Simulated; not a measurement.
System: MgO, space group Fm-3m (No. 225).

Structure:
```
CELL_PARAMETERS angstrom
0.00000 -2.13515 -2.13515
0.00000 2.13515 -2.13515
4.27030 0.00000 0.00000
ATOMIC_POSITIONS crystal
Mg 0.50000 0.50000 0.50000
Mg 0.00000 0.00000 0.00000
O 0.50000 0.50000 0.00000
O 0.00000 0.00000 0.50000
```

Displacement pattern for amplitude 1 (x, y, z for each atom, in the order of the cell):
```json
{"atom": "Mg1", "x": "-0.12", "y": "0.00", "z": "0.00"}
{"atom": "Mg2", "x": "0.12", "y": "0.00", "z": "0.00"}
{"atom": "O3", "x": "-1.00", "y": "0.00", "z": "0.00"}
{"atom": "O4", "x": "1.00", "y": "0.00", "z": "0.00"}
```

Method: a normal mode of the cell frozen into a crystal at growing amplitude, by plane-wave density functional theory with PAW datasets, free energies less that of the undisturbed cell, pressure positive in compression; scalar-relativistic. Level: PBE, no spin polarisation.

wave cutoff 420 eV; k mesh 8×8×6; occupations Gaussian; smearing width 0.05 eV; k shift (0, 0, 0) (mesh steps); start as given.

The points at mode amplitude −0.09, −0.03, 0.06 and 0.12 follow from computed ones by symmetry.

Describe the result: the energy change, force along the mode and pressure against mode amplitude. The mode amplitude takes the values −0.120, −0.090, −0.060, −0.030, 0.000, 0.015, 0.030, 0.045, 0.060, 0.075, 0.090, 0.105, 0.120 Å.

The energy rises on both sides of the starting structure, which is therefore the lowest of these points. The energy change is 235.6 meV/cell at mode amplitude −0.120 Å and 235.6 meV/cell at 0.120 Å; the lowest computed point is at mode amplitude 0.000 Å (0.0 meV/cell). The force along the mode falls from 3.96 eV/Å at mode amplitude −0.120 Å to −3.96 eV/Å at 0.120 Å, and changes sign near 0.000 Å. The pressure goes from −0.293 GPa at mode amplitude −0.120 Å to −0.293 GPa at 0.120 Å, not monotonically, with a low of −1.688 GPa at 0.000 Å. The harmonic force constant k (E = k x²/2 near the start) is 32.4 eV/Å².

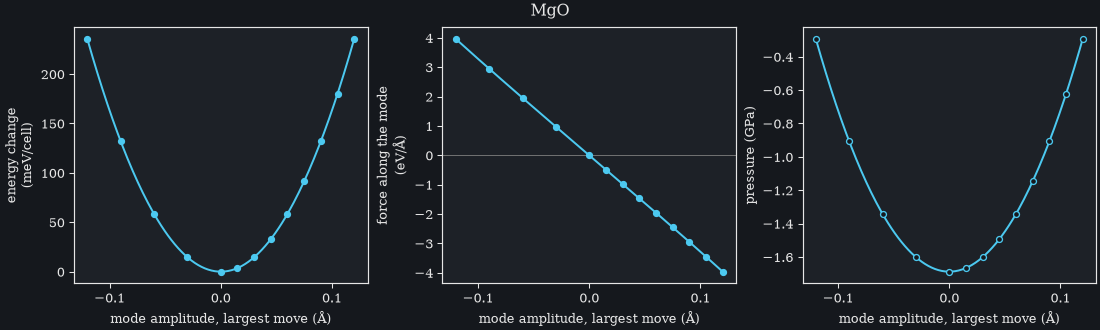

Caveats: reference crystal is not relaxed.

Time and hardware: 9 of the runs behind this (PBE single point; inputs of 4 atoms) took 1.2 to 1.3 s of wall time each (median 1.2 s), on 2 threads of Intel Xeon Platinum 8259CL (Skylake/Cascade Lake). Launch command: `dft run input.yaml --threads 2 --pin off --max-ram 5120MiB --backend cpu --events-out ev --progress --plain --runs-dir out`. The hosts were shared, and the program was a development build.
